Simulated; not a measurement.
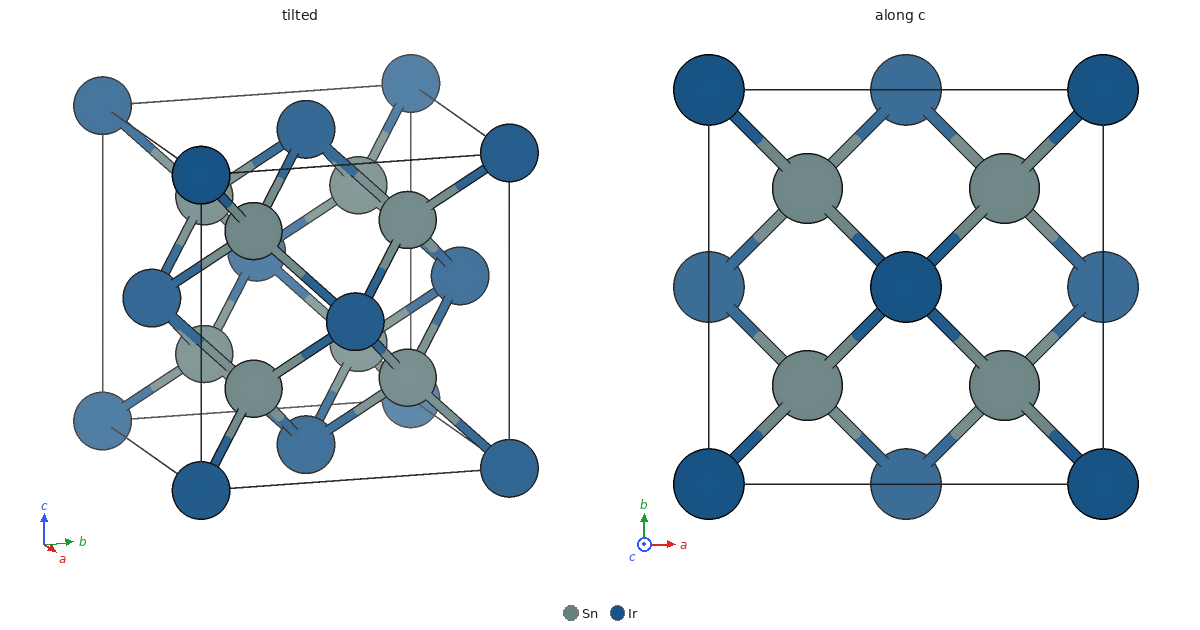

Crystal structure, ball-and-stick style, seen slightly off an axis and along the c axis. The parallelepiped is the conventional unit cell. Cell: a = 6.44 Å, b = 6.44 Å, c = 6.44 Å, α = 90.00°, β = 90.00°, γ = 90.00°.

Starting structure: a structure as deposited in the Crystallography Open Database. Earlier steps of the study may have refined or changed the cell and positions. An electronic-structure calculation with the program was run on it.

Give a description of the structure.

Answer. The stoichiometry is Sn2Ir. Symmetry: Fm-3m (No. 225), face-centred cubic lattice. It belongs to the family called fluorite (CaF₂ type). The cell comprises 4 formula units: 8 Sn, 4 Ir. Each Sn atom is coordinated by four Ir in a tetrahedral arrangement at about 2.8 Å. Ir is linked to eight Sn in a cubic arrangement at about 2.8 Å. The bonds build a three-dimensional framework.

Method used: unnamed code, DFT PBE, scalar-relativistic, plane waves, PAW. It ran with a 420 eV plane-wave basis, k-points about 0.14 Å⁻¹ apart, Gaussian smearing of 0.1 eV, no spin polarisation.

Is the electronic structure metallic or gapped?

Answer. No gap: in this calculation bands cross the Fermi level.

What net charge does each kind of atom have (Bader)?

Answer. Sn +0.65 e; Ir -1.29 e.

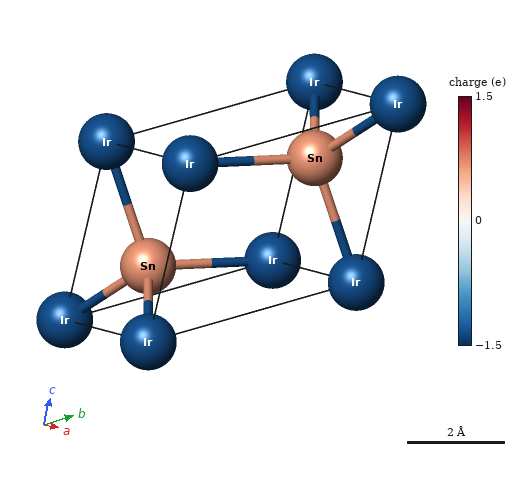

The atoms coloured by those charges. The run's cell of 3 atoms is drawn, so axes and origin can differ from the first picture.

Does the calculation find this structure at rest?

Answer. Yes. All forces vanish to within 0.01 eV/Å. The pressure is 0.0 GPa, close to zero.

The PBE single point behind this (3 atoms in its input) took 47 s of wall time on one thread of Arm Neoverse V1. Launch command: `dft run input.yaml --threads 1 --pin off --max-ram 2560MiB --backend cpu --events-out ev --progress --plain --runs-dir out`. The host was shared with other jobs. The program was a development build.
